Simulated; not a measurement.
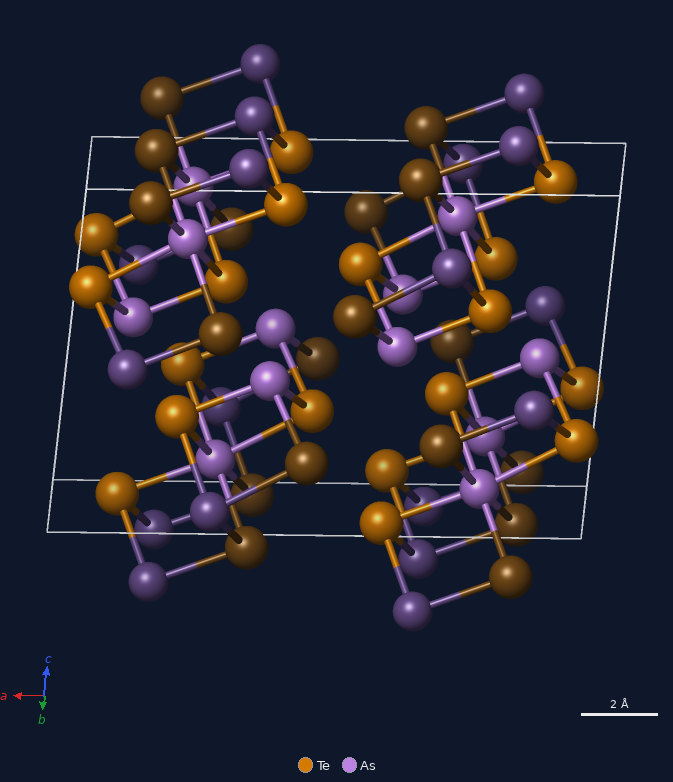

**Figure 1.** The structure (ball-and-stick view of the cell 2 times as large as that of the calculation, set on its symmetry axes, seen at an oblique angle; neighbours outside the cell are drawn fainter). An atom can appear more than once, as a periodic image.

# Band-structure calculation, with input and output: Te3As2 (part 1 of 2)

- system: Te3As2 (C2/m, 10 atoms in the cell)
- method: DFT r2SCAN, scalar-relativistic, plane waves, PAW, no spin polarisation

The structure derives from an entry of the Crystallography Open Database. Figures and captions count atoms from 1; the log counts them from 0 in places.

Log:
```
scf.n_extra_bands = 25 over 78 filled bands (N_el = 156.0): the run solves 103 bands
Engine: dft, x86_64-unknown-linux-gnu
Pseudopotentials: kind: paw
Pseudopotential: Te, paw, valence charge 16, recommended cutoff 500 eV (meta_gga), Te.paw
Pseudopotential: As, paw, valence charge 15, recommended cutoff 500 eV (meta_gga), As.paw
Functional definition: r2SCAN
  parameter k0 = 0.174
  parameter k1 = 0.065
  parameter a1 = 4.9479
  exchange = r2scan_x(k0 = k0, k1 = k1, a1 = a1)
  correlation = r2scan_c
Crystal: 10 atoms, lattice volume = 275.715 Å³
Basis set: ecut = 500 eV, 7019 PW (Γ), exchange–correlation on 216×216×288 points (64 copies of the dense FFT grid, shifted against one another)
Bands: 103, of which v1, the nominal top of the filled ones, is band 78 counted from 1 (77 counted from 0)
Symmetry: 4 space group operations
Space group: C2/m (ITA 12), of the structure as read, at distance tolerance 6.5e-5 Å
k-points: 117 of 400
Non-local potential: Te, projectors of the file, l = 0: 2, l = 1: 2, l = 2: 2, l = 3: 2
Non-local potential: As, projectors of the file, l = 0: 2, l = 1: 2, l = 2: 3, l = 3: 1
PAW form: soft (Blöchl's): semilocal exchange-correlation on the pseudo side does not see the compensation charge
PAW frozen core: Te, regenerated for the run's functional (the file was generated under x = pbe(κ = 0.804, μ = 0.2195149727645171), c = pbe(β = 0.06672455060314922))
PAW frozen core: As, regenerated for the run's functional (the file was generated under x = pbe(κ = 0.804, μ = 0.2195149727645171), c = pbe(β = 0.06672455060314922))
PAW one-centre angular grid: Te, 590 points (default); XC on 160 Gauss nodes
PAW one-centre angular grid: As, 590 points (default); XC on 160 Gauss nodes
Initial density: superposition of atomic densities (neutral atoms: chi_scale 0, normalization atom), corrected by the library's trained network
Initial wavefunctions: pseudopotential atomic-orbital guess
Functional: x = r2scan, c = r2scan; τ floored in thin density (d = 2e-4 eV/Å³)
SCF iter   1: F=—  HF=-61426.928269 eV  |F-HF|=—  |Δ(HF+E_count)|=         —  Δρ=3.21e-3  dr2=2.53e-2  dr2_τ=9.63e-3  ethr=1.77e-3  ⟨swp⟩=6.0  Hψ=47205  notcnv=0  defer=1168
preconditioner: auto → Resta (q_TF=auto, 2.481 Å⁻¹)  ε∞=3.3  [insulator: Δε(μ)=0.330 eV  Ē_g=11.141 eV  σ=0.020 eV  W_gap=1.00  n_scr=66 (ndim 8)  ℏωp=16.7 eV  f_vac=0.012  D(μ)=0.00/eV (n_scr^D=0)  ε∞_Penn≈3.3]
SCF iter   2: F=—  HF=-61426.989156 eV  |F-HF|=—  |Δ(HF+E_count)|=   6.09e-2  Δρ=2.01e-3  dr2=8.79e-3  dr2_τ=1.35e-4  ethr=1.62e-5  ⟨swp⟩=2.8  Hψ=20528  notcnv=0  defer=2219
SCF iter   3: F=—  HF=-61426.992550 eV  |F-HF|=—  |Δ(HF+E_count)|=   3.39e-3  Δρ=8.43e-4  dr2=2.16e-3  dr2_τ=4.05e-5  ethr=5.64e-6  ⟨swp⟩=2.0  Hψ=12739  notcnv=0  defer=2219
SCF iter   4: F=—  HF=-61426.993486 eV  |F-HF|=—  |Δ(HF+E_count)|=   9.35e-4  Δρ=2.41e-4  dr2=7.86e-4  dr2_τ=5.24e-6  ethr=1.38e-6  ⟨swp⟩=2.0  Hψ=13114  notcnv=0  defer=2219
SCF iter   5: F=—  HF=-61426.993462 eV  |F-HF|=—  |Δ(HF+E_count)|=   2.35e-5  Δρ=9.51e-5  dr2=5.82e-5  dr2_τ=7.80e-7  ethr=5.04e-7  ⟨swp⟩=2.0  Hψ=11531  notcnv=0  defer=2219
SCF iter   6: F=—  HF=-61426.993512 eV  |F-HF|=—  |Δ(HF+E_count)|=   4.99e-5  Δρ=3.10e-5  dr2=3.34e-6  dr2_τ=8.11e-8  ethr=3.73e-8  ⟨swp⟩=2.0  Hψ=12746  notcnv=0  defer=2219
SCF iter   7: F=—  HF=-61426.993513 eV  |F-HF|=—  |Δ(HF+E_count)|=   1.45e-6  Δρ=1.05e-5  dr2=3.99e-7  dr2_τ=7.06e-9  ethr=2.14e-9  ⟨swp⟩=2.0  Hψ=14884  notcnv=0  defer=2219
SCF iter   8: F=-61426.993514 eV  HF=-61426.993514 eV  |F-HF|=2.12e-8  |Δ(HF+E_count)|=   1.56e-7  Δρ=3.17e-6  dr2=4.06e-8  dr2_τ=6.45e-10  ethr=6.41e-11  ⟨swp⟩=18.2  Hψ=99060  notcnv=0
SCF 1 converged in 8 iterations: F = -61426.993514 eV  dr2 = 4.06e-8
  greatest PAW one-centre occupation: 0.999 electrons in one spin orbital (limit 2), on the As atom at site 7 (counted from 0), in its partial waves of l = 2
NSCF: frozen V_eff on 130 k-points
NSCF: frozen V_eff on 368 k-points
SCF converged after 8 iterations
Free energy (F): -61426.993514 eV
Harris-Foulkes:  -61426.993514 eV  (|F-HF|=2.12e-8)
Internal energy: -61426.993514 eV  (E = F + TS)
E sigma→0 (E₀):  -61426.993514 eV
Fermi energy:    9.845715 eV
--- Per-component energies (eV) ---
  E_band       = -2570.204704
  E_kinetic    = 1490.052472
  E_local      = -14492.827154  (includes V_loc(G=0)·N_el)
  E_nonlocal   = -4544.053498
  E_hartree    = 8692.516692
  E_xc         = -987.461549
  E_vxc        = -1007.933779  (∫ρ·V_xc dr)
  E_paw        = -35504.210129  (= ΣΔE_a)
  E_vpaw       = -1459.430349  (= ΣTr[D̂ρ^β])
  E_aug_tail   = -0.000251  (compensation charges beyond the density's cutoff)
  E_vtau       = 58.959210  (kinetic-family band-sum trace: ∫τ·v_τ [+ j·A + Jᵃ·Aᵃ] dr)
  E_ewald      = -16076.889598
  E_core_change = -4.120498  (= ΣΔE_core)
  E_smearing   = -0.000000  (= −TS)
  E_closure    = -0.000000  (closes the sum)
  Σ components = -61426.993514   (vs F -61426.993514, Δ=0.00e0)
--- Forces (eV/Å), atoms counted from 1 ---
  atom   1  Te     0.07246461     0.00000000     0.10812679
  atom   2  Te    -0.07246461    -0.00000000    -0.10812679
  atom   3  Te    -0.15275662    -0.00000000     0.01310130
  atom   4  Te     0.15275662     0.00000000    -0.01310130
  atom   5  Te    -0.09375419    -0.00000000    -0.05407094
  atom   6  Te     0.09375419     0.00000000     0.05407094
  atom   7  As     0.03347169    -0.00000000    -0.06987278
  atom   8  As    -0.03347169     0.00000000     0.06987278
  atom   9  As     0.04644927     0.00000000    -0.18395047
  atom  10  As    -0.04644927    -0.00000000     0.18395047
  max |Σ_I F_I| component: 1.39e-17 eV/Å
--- Stress (GPa, compression-positive) ---
        2.202822       0.000000       0.140129
        0.000000       2.134836       0.000000
        0.140130       0.000000       2.334127
  P = ⅓ Tr σ = 2.2239 GPa (22.239 kbar)
--- Band table (eV; the first three rows and the last of 117) ---
  k-point 0: bands = ["-28.1831", "-28.1827", "-28.1821", "-28.1821", "-28.1754", "-28.1752", "-28.1508", "-28.1482", "-28.1286", "-28.1272", "-28.1000", "-28.0998", "-28.0826", "-28.0823", "-28.0698", "-28.0694", "-28.0577", "-28.0551", "-28.0539", "-28.0522", "-28.0500", "-28.0476", "-28.0458", "-28.0450", "-28.0416", "-28.0412", "-28.0397", "-28.0376", "-28.0330", "-28.0315", "-27.3543", "-27.3540", "-27.3514", "-27.3510", "-27.3484", "-27.3450", "-27.3432", "-27.3430", "-27.3428", "-27.3427", "-27.3325", "-27.3324", "-27.3316", "-27.3316", "-27.3008", "-27.2997", "-27.2901", "-27.2894", "-27.2802", "-27.2795", "-5.0633", "-3.8797", "-3.8411", "-2.5840", "-2.0847", "-1.9921", "-0.4253", "0.1102", "0.2609", "1.0723", "3.4910", "5.6279", "5.6584", "5.7985", "5.8924", "6.4668", "6.5338", "6.9528", "7.2019", "7.4031", "7.4031", "8.5053", "8.6962", "8.7547", "8.8951", "9.1441", "9.1886", "9.1910", "11.0422", "11.1240", "11.1518", "11.3004", "11.4409", "11.6027", "11.8049", "11.8349", "12.0845", "12.4953", "12.9407", "13.4801", "13.5018", "15.4996", "15.6920", "15.8544", "16.6545", "16.9125", "17.3049", "17.6603", "17.7714", "17.8060", "17.9330", "18.3013", "18.5572"]
  k-point 1: bands = ["-28.1831", "-28.1827", "-28.1821", "-28.1821", "-28.1754", "-28.1752", "-28.1508", "-28.1482", "-28.1286", "-28.1272", "-28.1000", "-28.0999", "-28.0826", "-28.0823", "-28.0697", "-28.0695", "-28.0577", "-28.0551", "-28.0540", "-28.0522", "-28.0498", "-28.0478", "-28.0458", "-28.0450", "-28.0416", "-28.0411", "-28.0397", "-28.0376", "-28.0330", "-28.0315", "-27.3543", "-27.3540", "-27.3514", "-27.3510", "-27.3484", "-27.3450", "-27.3432", "-27.3430", "-27.3428", "-27.3427", "-27.3325", "-27.3324", "-27.3316", "-27.3316", "-27.3008", "-27.2997", "-27.2901", "-27.2894", "-27.2802", "-27.2795", "-4.9808", "-4.3498", "-3.3965", "-2.5457", "-2.0572", "-1.9418", "-0.7986", "-0.1802", "0.6444", "1.2620", "3.6401", "4.7668", "5.5870", "5.9666", "6.4360", "6.4464", "6.7072", "6.7827", "6.8439", "7.6978", "8.0286", "8.2996", "8.3380", "8.5152", "9.0442", "9.1045", "9.3397", "9.6723", "10.3850", "10.7590", "11.1744", "11.3873", "11.4429", "11.7143", "11.9136", "12.0196", "12.0442", "12.5371", "12.8717", "13.2601", "13.8249", "15.0116", "15.5959", "16.1337", "16.8708", "17.0525", "17.2096", "17.5948", "17.6927", "17.9966", "18.0553", "18.2886", "18.6631"]
  k-point 2: bands = ["-28.1831", "-28.1827", "-28.1821", "-28.1821", "-28.1754", "-28.1752", "-28.1508", "-28.1482", "-28.1286", "-28.1272", "-28.1000", "-28.0999", "-28.0826", "-28.0823", "-28.0697", "-28.0695", "-28.0577", "-28.0550", "-28.0542", "-28.0522", "-28.0495", "-28.0481", "-28.0459", "-28.0450", "-28.0416", "-28.0410", "-28.0397", "-28.0376", "-28.0330", "-28.0315", "-27.3543", "-27.3540", "-27.3515", "-27.3510", "-27.3484", "-27.3450", "-27.3432", "-27.3430", "-27.3428", "-27.3426", "-27.3325", "-27.3324", "-27.3316", "-27.3316", "-27.3008", "-27.2997", "-27.2901", "-27.2894", "-27.2802", "-27.2795", "-4.7403", "-4.7348", "-3.2054", "-2.4928", "-2.0287", "-1.7920", "-1.2314", "-0.2860", "0.8173", "1.4366", "4.0303", "4.1120", "5.5582", "6.0408", "6.1681", "6.1874", "6.7456", "7.4018", "7.4331", "7.5497", "7.8914", "7.9122", "8.2274", "8.9703", "9.1067", "9.1763", "9.3695", "9.4389", "10.5566", "10.7423", "10.8279", "11.1599", "11.1928", "11.4553", "12.2088", "12.2743", "12.4329", "12.5921", "12.8002", "12.8528", "14.2895", "14.4162", "16.0767", "16.2259", "16.3434", "16.8047", "17.1212", "17.4202", "18.0690", "18.1499", "18.5552", "18.5948", "19.0408"]
```

The r2SCAN single point behind this (10 atoms in its input) took 2.9 min of wall time on 8 threads of Intel Xeon Platinum 8259CL (Skylake/Cascade Lake), with a peak memory of 7.8 GiB. Command: `dft run input.yaml --threads 8 --pin off --max-ram 22528MiB --backend cpu --events-out ev --progress --plain --runs-dir out`. The host was shared, and the program was a development build.
